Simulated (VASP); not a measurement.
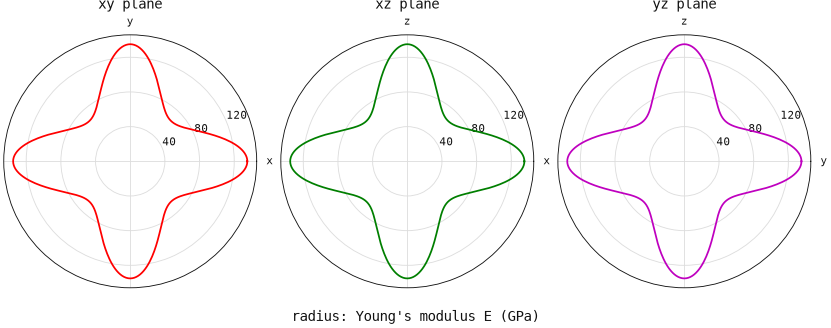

The picture above shows the Young's modulus as a function of direction in the xy, xz and yz planes.

How it was computed, with VASP 6.6.1: plane-wave DFT, no spin polarisation; elastic constants in Voigt order on the axes of the given cell. Level: PBE.

Q: For which of these solids was it computed?
A. YSb, Fm-3m (No. 225), 29.9 Å³/atom
B. InTe, Fm-3m (No. 225), 31.2 Å³/atom
C. BaS, Fm-3m (No. 225), 33.7 Å³/atom

A: A, YSb: E along x, y, z: 135, 135, 135 GPa. The others give: BaS, E along x, y, z: 85.9, 85.9, 85.9 GPa; InTe, E along x, y, z: 24.3, 24.3, 24.3 GPa.

Timing: 3 timed runs behind this (PBE elastic-constant; inputs of 2 atoms) took 3.1 to 14 min of wall time each, on one MPI rank of various Intel Xeon processors. The hosts were shared, so the times are rough.
